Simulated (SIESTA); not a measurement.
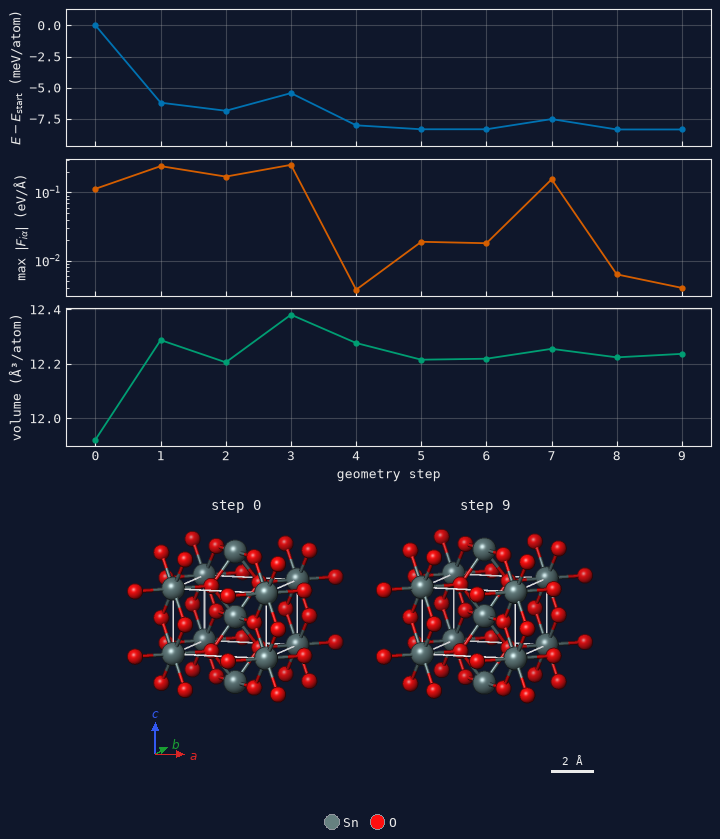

First and last geometry of a relaxation of crystalline SnO₂ (set up in P4_2/mnm), with the history of the run. The picture is a ball-and-stick view of the cell of the calculation, seen slightly off an axis.

The run lets cell and atoms move.

The calculation used Kohn-Sham DFT of a periodic cell, LDA, PseudoDojo 0.4 standard, converted to PSML in SIESTA.

Input
```
SystemName                      Cassiterite
SystemLabel                     SnO2
NumberOfSpecies                 2
NumberOfAtoms                   6
%block ChemicalSpeciesLabel
  1  50 Sn
  2   8 O
%endblock ChemicalSpeciesLabel

LatticeConstant                 1.0 Ang
%block LatticeVectors
     4.7380000000     0.0000000000     0.0000000000
     0.0000000000     4.7380000000     0.0000000000
     0.0000000000     0.0000000000     3.1865000000
%endblock LatticeVectors
AtomicCoordinatesFormat         Fractional
%block AtomicCoordinatesAndAtomicSpecies
     0.5000000000     0.5000000000     0.5000000000  1  Sn
     0.0000000000     0.0000000000     0.0000000000  1  Sn
     0.8071000000     0.1929000000     0.5000000000  2  O
     0.6929000000     0.6929000000     0.0000000000  2  O
     0.1929000000     0.8071000000     0.5000000000  2  O
     0.3071000000     0.3071000000     0.0000000000  2  O
%endblock AtomicCoordinatesAndAtomicSpecies

%block kgrid.MonkhorstPack
    4   0   0  0.0
    0   4   0  0.0
    0   0   6  0.0
%endblock kgrid.MonkhorstPack
XC.Functional                   LDA
XC.Authors                      PW92
PAO.BasisSize                   DZP
PAO.EnergyShift                 0.002 Ry
Mesh.Cutoff                     800 Ry
OccupationFunction              FD
ElectronicTemperature           0.05 eV
MaxSCFIterations                120
SCF.MustConverge                false
SCF.Mixer.Method                Pulay
SCF.Mixer.Weight                0.25
SCF.Mixer.History               8
SCF.DM.Tolerance                5.0e-05
SCF.H.Tolerance                 1.0e-03 eV
WriteForces                     true
Charge.Mulliken                 end
MD.TypeOfRun                    CG
MD.Steps                        40
MD.MaxForceTol                  0.01 eV/Ang
MD.MaxDispl                     0.1 Ang
WriteCoorStep                   true
AtomCoorFormatOut               Fractional
MD.VariableCell                 true
MD.MaxStressTol                 0.1 GPa
```

Launched with:
```bash
siesta SnO2.fdf > SnO2.out 2>&1
```

Question: Read the history and describe the run.

Answer: The run was cut off at its time limit before it had confirmed the relaxation, so the last structure need not be the relaxed one. No atom moves by more than 0.005 Å relative to the cell. Cell: a = b 4.738 → 4.751 Å (+0.3 %), c 3.187 → 3.253 Å (+2.1 %). Volume +2.6 %. Some distances before and after: O–Sn 2.052 → 2.079 Å, O–Sn 2.058 → 2.065 Å. The space group stays P4_2/mnm (No. 136). After 9 geometry steps the energy has fallen by 8.4 meV per atom. The largest force component goes from 0.11 to 0.004 eV/Å. Pressure: 6.29 GPa at the start and −0.10 GPa at the end.

The LDA cell relaxation behind this (6 atoms in its input) was stopped at its time limit after 23 min of wall time on one thread of Arm Neoverse V1. The host was shared with other jobs, which can slow a run.
